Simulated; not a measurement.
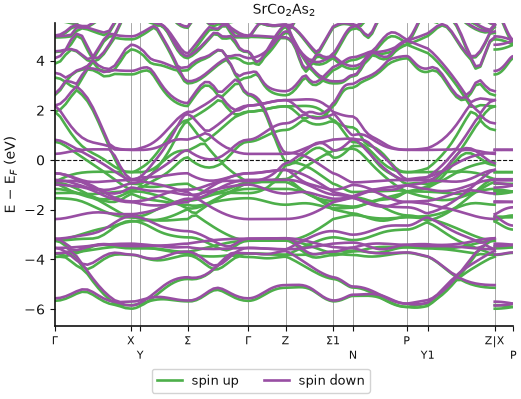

Band structure. Energies are counted from the Fermi level.

System: SrCo₂As₂, space group I4/mmm, 5 atoms in the primitive cell.

```xyz
5
Lattice="-1.9908 1.9908 5.7244 1.9908 -1.9908 5.7244 1.9908 1.9908 -5.7244" Properties=species:S:1:pos:R:3 pbc="T T T"
Sr    0.0000    0.0000    0.0000
As    0.0000    0.0000    7.4262
As    0.0000    0.0000    4.0226
Co    1.9908    0.0000    2.8622
Co    0.0000    1.9908    2.8622
```

PBE, built-in PAW, collinear spin, ferromagnetic start, no spin-orbit coupling, 7×7×7 k mesh, 420 eV cutoff, Fermi-Dirac smearing of 0.05 eV.

Question: Does this material conduct, going by its bands?

Answer: A metal: 4 spin-up and 3 spin-down bands cross the Fermi level along this path.

Question: Which levels at Σ lie nearest to the Fermi level?

Answer: At Σ the nearest levels lie 0.53 eV below and 0.10 eV above the Fermi level.

The run ends ferromagnetic, with 1.24 μB a cell. Spin-orbit coupling is left out, which matters for As. The magnetic state is the one that this start led to; another may lie lower. The k mesh is thin for a metal, so its Fermi level is uncertain by some hundredths of an eV. The cell is a database's computed one. In reduced coordinates of the cell that was run, X is (−0.5, 0.5, 0), Y is (−0.5, 0.5, −0.06), Σ is (−0.28, 0.28, −0.28), Z is (0.5, 0.5, −0.5), Σ1 is (0.28, 0.72, −0.72), N is (0, 0.5, −0.5), P is (−0.25, 0.75, −0.25) and Y1 is (0.06, 0.94, −0.5).

The PBE band structure behind this (5 atoms in its input) needed 26 s (wall time) on 2 threads of Intel Xeon 6975P-C (Granite Rapids), with a peak memory of 0.9 GiB. Launch command: `dft run input.yaml --threads 2 --pin off --max-ram 5632MiB --backend cpu --events-out ev --progress --plain --runs-dir out`. The host was shared, and the program was a development build.
